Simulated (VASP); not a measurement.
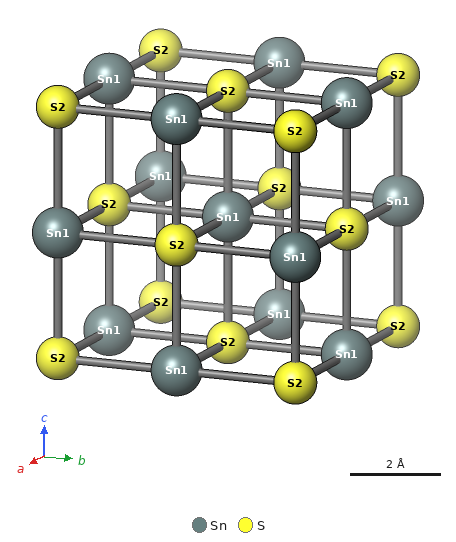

Figure 1. The input geometry of the first run (ball-and-stick view of the cell 4 times as large as that of the calculation, set on its symmetry axes, seen slightly off an axis; atoms are numbered from 1 in the order of the input). Near neighbours in the crystal (not all of them lie inside the picture): Sn has 6 S at 2.90 Å; S has 6 Sn at 2.90 Å.

**Two runs on SnS**

System: SnS (2 atoms in the cell).
Method of the first run: Kohn-Sham DFT of a periodic cell, PBE, VASP PAW PBE potentials, recommended, no spin polarisation (VASP 6.6.1).

The structure derives from an entry of the Crystallography Open Database. 

### INCAR, the first run
```
SYSTEM = SnS
ALGO = Normal
EDIFF = 1E-7
ENCUT = 520
GGA = PE
ISIF = 2
ISMEAR = -1
LASPH = .True.
LCHARG = .False.
LREAL = .False.
LWAVE = .False.
NBANDS = 17
NELM = 100
PREC = Accurate
SIGMA = 0.05
```

### KPOINTS, the first run
```
k-points
0
Gamma
  8 8 8
  0 0 0
```

### POSCAR, the first run
```
SnS
1.0
    0.0000000000      2.9000000000      2.9000000000
    2.9000000000      0.0000000000      2.9000000000
    2.9000000000      2.9000000000      0.0000000000
Sn S
1 1
Direct
    0.5000000000      0.5000000000      0.5000000000
    0.0000000000      0.0000000000      0.0000000000
```

Command:
```bash
cat potpaw_PBE.64/Sn_d/POTCAR potpaw_PBE.64/S/POTCAR > POTCAR
mpirun -np 1 vasp_std > vasp.out
```

Hardware: 1 thread of Intel Xeon (Sapphire Rapids), 360 GiB of memory available, shared host.

### OSZICAR and lines of OUTCAR (the first run)
```
N       E                     dE             d eps       ncg     rms          rms(c)
DAV:   1     0.123950293205E+03    0.12395E+03   -0.99776E+03   987   0.153E+03
DAV:   2     0.267884590627E+01   -0.12127E+03   -0.11772E+03  1027   0.335E+02
DAV:   3    -0.880154356309E+01   -0.11480E+02   -0.11379E+02  1250   0.890E+01
DAV:   4    -0.910184107186E+01   -0.30030E+00   -0.30001E+00  1206   0.152E+01
DAV:   5    -0.910887449858E+01   -0.70334E-02   -0.70321E-02  1358   0.237E+00    0.587E+00
DAV:   6    -0.877460858702E+01    0.33427E+00   -0.92762E-01  1436   0.537E+00    0.388E+00
DAV:   7    -0.877638239738E+01   -0.17738E-02   -0.10373E-01  1163   0.153E+00    0.199E+00
DAV:   8    -0.877841396336E+01   -0.20316E-02   -0.11723E-02  1171   0.933E-01    0.161E-01
DAV:   9    -0.877819991374E+01    0.21405E-03   -0.19234E-03  1428   0.318E-01    0.668E-02
DAV:  10    -0.877834067261E+01   -0.14076E-03   -0.28633E-04  1119   0.949E-02    0.204E-02
DAV:  11    -0.877834814045E+01   -0.74678E-05   -0.15798E-05  1276   0.340E-02    0.686E-03
DAV:  12    -0.877834844058E+01   -0.30013E-06   -0.14428E-06  1269   0.157E-02    0.304E-03
DAV:  13    -0.877834834675E+01    0.93830E-07   -0.87828E-08   881   0.297E-03
   1 F= -.87783483E+01 E0= -.87783226E+01  d E =-.515313E-04
[... from OUTCAR:]
  free energy    TOTEN  =        -8.77834835 eV
  energy without entropy =       -8.77829682  energy(sigma->0) =       -8.77832258
 E-fermi :   6.8969     XC(G=0):  -9.8212     alpha+bet :-11.6055
  free  energy   TOTEN  =        -8.7783483468 eV
  energy  without entropy=       -8.7782968154  energy(sigma->0) =       -8.77832258
```

For the second run the input was changed thus:
```diff
+NELM = 80
-NELM = 100
-k-points
+regular mesh
-    0.5000000000      0.5000000000      0.5000000000
-    0.0000000000      0.0000000000      0.0000000000
+    0.5071720000      0.5029090000      0.4996910000
+   -0.0037280000      0.0118650000     -0.0006810000
```

How does the second run compare with the first run?

With the same functional and potentials, the second run lies 0.04 meV per atom higher. The number of SCF iterations is the same. The irreducible k-points go from 29 to 260. On the same kind of shared host the second run took about 14 times as long.

### OSZICAR and lines of OUTCAR (the second run)
```
N       E                     dE             d eps       ncg     rms          rms(c)
DAV:   1     0.128582270505E+03    0.12858E+03   -0.10081E+04  8996   0.152E+03
DAV:   2     0.334108362088E+01   -0.12524E+03   -0.12106E+03  9628   0.354E+02
DAV:   3    -0.878836376661E+01   -0.12129E+02   -0.11976E+02 10754   0.919E+01
DAV:   4    -0.910108551916E+01   -0.31272E+00   -0.31240E+00 11188   0.155E+01
DAV:   5    -0.910845792889E+01   -0.73724E-02   -0.73717E-02 12238   0.244E+00    0.587E+00
DAV:   6    -0.877447529370E+01    0.33398E+00   -0.92510E-01 12940   0.537E+00    0.389E+00
DAV:   7    -0.877631266478E+01   -0.18374E-02   -0.10466E-01 10478   0.154E+00    0.199E+00
DAV:   8    -0.877834097059E+01   -0.20283E-02   -0.11717E-02 10527   0.930E-01    0.155E-01
DAV:   9    -0.877812953744E+01    0.21143E-03   -0.19424E-03 13264   0.319E-01    0.673E-02
DAV:  10    -0.877826842733E+01   -0.13889E-03   -0.28918E-04 10372   0.951E-02    0.207E-02
DAV:  11    -0.877827585366E+01   -0.74263E-05   -0.15818E-05 12105   0.341E-02    0.722E-03
DAV:  12    -0.877827614408E+01   -0.29042E-06   -0.15160E-06 11679   0.158E-02    0.305E-03
DAV:  13    -0.877827606148E+01    0.82605E-07   -0.10899E-07  8550   0.299E-03
   1 F= -.87782761E+01 E0= -.87782513E+01  d E =-.495496E-04
[... from OUTCAR:]
  free energy    TOTEN  =        -8.77827606 eV
  energy without entropy =       -8.77822651  energy(sigma->0) =       -8.77825129
 E-fermi :   6.8964     XC(G=0):  -9.8208     alpha+bet :-11.6055
  free  energy   TOTEN  =        -8.7782760615 eV
  energy  without entropy=       -8.7782265119  energy(sigma->0) =       -8.77825129
```

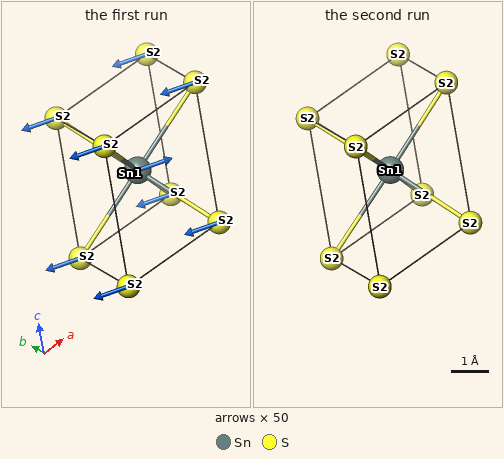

Figure 2. The two input geometries at one scale (ball-and-stick view of the cell of the calculation, seen slightly off an axis). The blue arrows on the first give the shifts of the atoms relative to the cell, with their mean removed, magnified 50 times. The largest moves, 0.021 Å, are those of Sn1 and S2. By element the largest moves are Sn 0.021 Å, S 0.021 Å. (The mean shift of all atoms is removed.) The cell stays as it was. Among the contacts that change: Sn1–S2 2.900 → 2.867 Å.

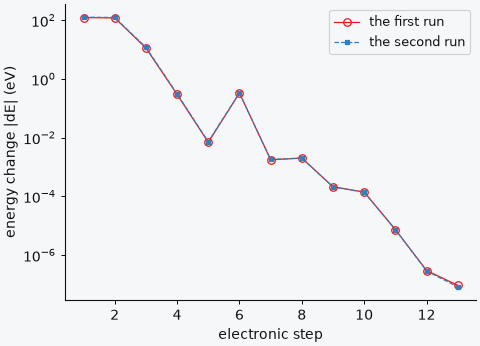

Figure 3. Convergence of the two runs: energy change |dE| against the electronic step. The first run takes 13 steps in all, and the second run takes 13.

### The two runs side by side

| quantity | the first run | the second run |
| --- | --- | --- |
| outcome | converged | converged |
| free energy per atom (eV) | −4.3892 | −4.3891 |
| gap on the mesh (eV) | 0.63 | 0.63 |
| pressure (GPa) | 1.25 | 1.28 |
| largest force (eV/Å) | 0.000 | 0.005 |
| SCF iterations | 13 | 13 |
| irreducible k-points | 29 | 260 |
| plane waves at Γ | 1363 | 1363 |

Time and hardware: of two timed runs behind this (PBE single point; inputs of 2 atoms), the shorter needed 11 s of wall time and the longer 2.6 min, on one MPI rank of Intel Xeon Platinum 8488C (Sapphire Rapids). The machines were shared with other jobs, which can slow a run.
